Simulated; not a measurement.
Start from this file.

```xyz
15
Lattice="4.2138 0.0000 0.0000 -2.1069 3.6493 0.0000 0.0000 0.0000 26.4478" Properties=species:S:1:pos:R:3 pbc="T T T"
Sr    0.0000    0.0000    0.0000
Sn    0.0000    2.4328   23.1455
Sn    2.1069    1.2164    3.3023
As    2.1069    1.2164   24.4997
As    0.0000    2.4328    1.9481
Sr    2.1069    1.2164    8.8159
Sn    0.0000    0.0000    5.5136
Sn    0.0000    2.4328   12.1182
As    0.0000    2.4328    6.8678
As    0.0000    0.0000   10.7640
Sr    0.0000    2.4328   17.6318
Sn    2.1069    1.2164   14.3295
Sn    0.0000    0.0000   20.9342
As    0.0000    0.0000   15.6838
As    2.1069    1.2164   19.5799
```

**Work out the structure from the coordinates.**

The stoichiometry is SrSn2As2. It is rhombohedral (trigonal R), space group R-3m (No. 166). The cell has 15 atoms, namely 3 Sr, 6 Sn, 6 As. Sr bonds to six As in a distorted octahedral arrangement at 3.12 Å. Sn bonds to three As in a trigonal pyramidal arrangement at 2.78 Å. Each As atom has three Sr and three Sn in a distorted octahedral arrangement (3.12 Å to Sr, 2.78 Å to Sn) around it. The contacts within bonding distance build SrSn2As2 layers parallel to (001).

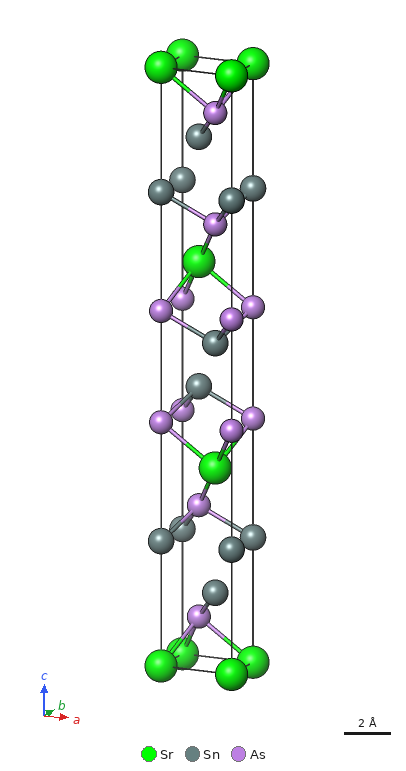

Structure drawing (ball-and-stick), viewed slightly off an axis. The edges of the conventional unit cell are marked. Colours: strontium green, tin teal, arsenic purple.

Provenance: a structure as deposited in the Crystallography Open Database. Earlier steps of the study, as a rule a relaxation of our own, may have changed the cell and positions, so they can lie some per cent off the listed ones. A calculation with the program used it as input.

Cost: a run of the PBEsol single point behind this (5 atoms in its input) needed 2 min of wall time on one thread of Arm Neoverse V1, with a peak memory of 0.9 GiB. The command was `dft run input.yaml --threads 1 --pin off --max-ram 2560MiB --backend cpu --events-out ev --progress --plain --runs-dir out`. The host was shared, so the time is rough. The program was a development build.
